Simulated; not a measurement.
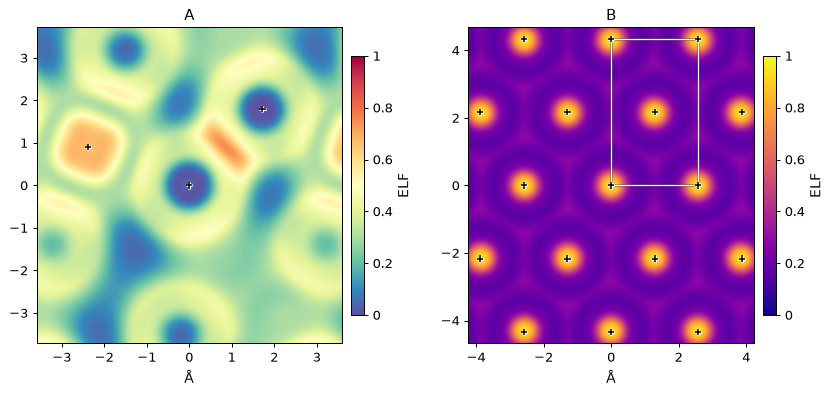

The ELF of 2 systems, each on a plane through atoms (crosses mark nuclei in the plane).

Theory: DFT PBEsol, scalar-relativistic, plane waves, PAW.

System 1: Ge$_{2}$Pt, the (111) plane of the conventional cell. Space group Pnnm.

```
CELL_PARAMETERS angstrom
0.00000 5.77496 0.00000
0.00000 0.00000 6.20920
2.91942 0.00000 0.00000
ATOMIC_POSITIONS crystal
Ge 0.83294 0.62834 0.00000
Ge 0.16706 0.37166 0.00000
Ge 0.66706 0.12834 0.50000
Ge 0.33294 0.87166 0.50000
Pt 0.00000 0.00000 0.00000
Pt 0.50000 0.50000 0.50000
```

System 2: Cu, the (011̄) plane of the conventional cell. Space group I4/mmm; changed on purpose from its base cell (strain +0.025 along x and y, -0.025 along z, atoms carried along); computed pressure about −4 GPa in this cell; computed without spin polarisation.

```cif
data_structure
_symmetry_space_group_name_H-M 'P 1'
_symmetry_Int_Tables_number 1
_cell_length_a 2.5827
_cell_length_b 2.5827
_cell_length_c 3.4743
_cell_angle_alpha 90.000
_cell_angle_beta 90.000
_cell_angle_gamma 90.000
_cell_volume 23.17
loop_
_atom_site_label
_atom_site_type_symbol
_atom_site_fract_x
_atom_site_fract_y
_atom_site_fract_z
_atom_site_occupancy
Cu1 Cu 0.00000 0.00000 0.00000 1
Cu2 Cu 0.50000 0.50000 0.50000 1
```

Which map belongs to which system?

Panel A is system 1, Ge$_{2}$Pt: the plane holds Ge and Pt. Ge–Ge (2.50 Å): the ELF peaks at about 0.75 between the atoms. Panel B is system 2, Cu: the plane holds Cu. Cu–Cu (2.52 Å): the ELF is about 0.20 at the midpoint; no shared electron pair shows on this line.

Of two timed runs behind this (PBEsol single point), the shorter took 15 s of wall time and the longer 49 s, on 1 to 2 threads of Intel Xeon Platinum 8259CL (Skylake/Cascade Lake). Launch command of the longer: `dft run input.yaml --threads 1 --pin off --max-ram 2560MiB --backend cpu --events-out ev --progress --plain --runs-dir out`. The hosts were shared with other jobs. The program was a development build.
